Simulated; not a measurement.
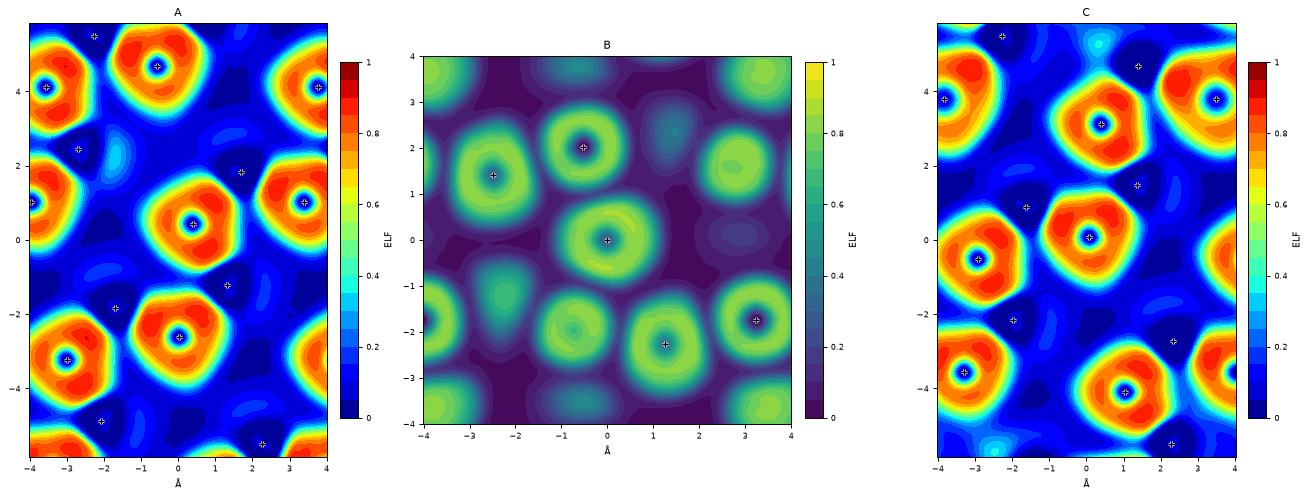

The ELF of 3 systems, each on a plane through atoms (crosses mark nuclei in the plane).

The calculation used DFT PBEsol, scalar-relativistic, plane waves, PAW.

System 1: Al$_{18}$SeN$_{17}$ (cell with a defect), the (011̄) plane of the calculation cell. Spin-polarised.

```
Al Se N
1.0
    -4.67067   -2.69661   -4.98365
     0.00000    5.39323   -4.98365
     4.67067   -2.69661   -4.98365
Al Se N
18 1 17
Direct
  0.30823 0.97490 0.30823
  0.27880 0.27526 0.94263
  0.94263 0.94546 0.60859
  0.27880 0.60930 0.60859
  0.94263 0.27526 0.27880
  0.60859 0.94546 0.94263
  0.94372 0.61039 0.94372
  0.61249 0.27915 0.61249
  0.60859 0.60930 0.27880
  0.23416 0.90083 0.83613
  0.22157 0.22708 0.56042
  0.83613 0.90083 0.23416
  0.23416 0.50280 0.23416
  0.88849 0.22286 0.88849
  0.56042 0.88824 0.56042
  0.88849 0.55516 0.55620
  0.56042 0.22708 0.22157
  0.55620 0.55516 0.88849
  0.15352 0.82019 0.15352
  0.14925 0.15611 0.81544
  0.81544 0.81592 0.48944
  0.14925 0.48211 0.48944
  0.81544 0.15611 0.14925
  0.48944 0.81592 0.81544
  0.81617 0.48283 0.81617
  0.48366 0.15032 0.48366
  0.48944 0.48211 0.14925
  0.43578 0.10245 0.09285
  0.42765 0.42854 0.76188
  0.09285 0.10245 0.43578
  0.43578 0.75952 0.43578
  0.09218 0.42037 0.09218
  0.76188 0.09432 0.76188
  0.09218 0.75884 0.75370
  0.76188 0.42854 0.42765
  0.75370 0.75884 0.09218
```

System 2: Al$_{18}$N$_{17}$ (cell with a defect), the (011̄) plane of the calculation cell. Spin-polarised.

```xyz
35
Lattice="4.6707 2.6966 -4.9836 0.0000 -5.3932 -4.9836 -4.6707 2.6966 -4.9836" Properties=species:S:1:pos:R:3 pbc="T T T"
Al    0.0736   -1.7525   -2.4948
Al   -1.5619    0.8925   -2.4972
Al   -1.5536    0.8906   -7.4799
Al    1.5663    0.8945   -7.4833
Al    1.5496    0.9086   -2.4967
Al   -3.1232   -1.7959   -7.4804
Al   -0.0042   -1.7980   -7.4812
Al   -0.0144    3.5890   -7.4931
Al    3.1127   -1.7843   -7.4833
Al    3.1164    1.7196   -4.9609
Al    1.5475   -0.9022   -9.9699
Al   -3.1385    1.7855   -5.0577
Al   -0.0065    1.8037   -4.9919
Al   -0.0071   -3.5929   -4.9834
Al   -0.0685    1.8418   -9.9444
Al   -1.5600   -0.9030   -4.9833
Al   -1.5566   -0.9043   -9.9756
Al    1.5693   -0.8895   -5.0179
N     3.1167   -1.8325  -10.5503
N    -1.5566    0.8897   -5.5753
N     1.5352    0.9031   -5.5951
N    -3.1234   -1.7894  -10.5592
N     1.5265    0.9221  -10.5502
N    -0.0066   -1.7992   -5.5786
N    -0.0026   -1.7973  -10.5671
N    -1.5661    0.8809  -10.5787
N     3.1377    1.7874   -8.0502
N     1.5373   -0.9081  -13.0896
N    -3.0629    1.8290   -8.1184
N     0.0104    1.7830   -8.0469
N    -0.0096   -3.5940   -8.0715
N     0.0011    1.8267  -13.0339
N    -1.5621   -0.9050   -8.0714
N    -1.5663   -0.8797  -13.0305
N     1.5535   -0.8988   -8.0717
```

System 3: Zr$_{7}$O$_{16}$ (cell with a defect), the (100) plane of the calculation cell. Spin-polarised.

**Which map belongs to which system?**

Panel A is system 2, Al$_{18}$N$_{17}$: the plane holds Al and N. Al–N (1.89 Å): the ELF peaks at about 0.90 between the atoms; a polar covalent bond. Panel B is system 3, Zr$_{7}$O$_{16}$: the plane holds Zr and O. Zr–O (2.06 Å): the ELF peaks at about 0.85 in the valence shell of O, 0.6 Å from its nucleus, and drops to about 0.25 between the two atoms; no shared electron pair shows on this line. Panel C is system 1, Al$_{18}$SeN$_{17}$: the plane holds Al, Se and N. Al–N (1.86 Å): the ELF peaks at about 0.90 between the atoms (a shared but strongly polarised pair).

Time and hardware: 3 timed runs behind this (PBEsol relaxation; inputs of 23 to 36 atoms) took 44 s to 2.7 min of wall time each, on 8 threads of Arm Neoverse V1. Launch command: `dft run input.yaml --threads 8 --pin off --max-ram 16384MiB --backend cpu --events-out ev --progress --plain --runs-dir out`. The hosts were shared, and the program was a development build.
